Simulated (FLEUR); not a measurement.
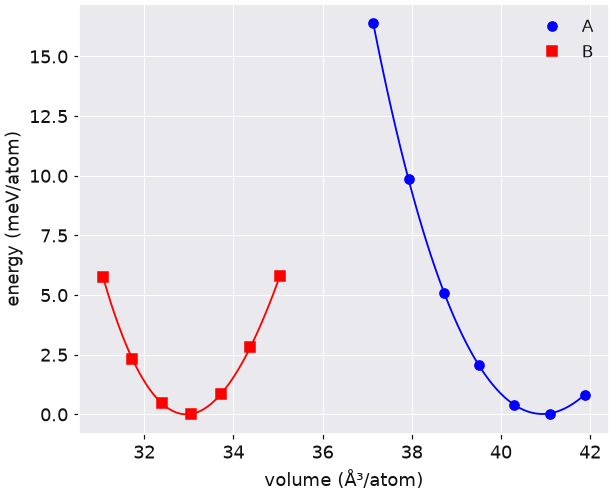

The figure compares two calculations of the energy against volume, each curve from its own zero. The first is for KI, space group Pm-3m (No. 221).

The cell holds 2 atoms.

Computed with FLEUR MaX-R8.1 (patched build s14): all-electron LAPW DFT, no spin polarisation; energies at scaled volumes of the given cell, shape and fractions fixed, counted from the fit's minimum, third-order Birch-Murnaghan fit. Level: PBE.

| setting | value |
| --- | --- |
| k mesh | 6×6×6 |
| occupations | Fermi–Dirac |
| smearing width | 0.05 eV |
| potentials | all electron |
| program settings | basis FLAPW, kmax 3.8 1/bohr |

In the second, I is replaced by Br on all its sites, which gives KBr in the same structure. The second calculation uses k mesh 7×7×7.

Question: Which of A and B is the second calculation, and what did the change do?

Answer: B. The equilibrium volume falls from 40.93 to 32.94 Å³/atom (−20 %) and the bulk modulus rises from 12.3 to 15.6 GPa (+27 %).

V0 and the bulk modulus come from third-order Birch–Murnaghan fits.
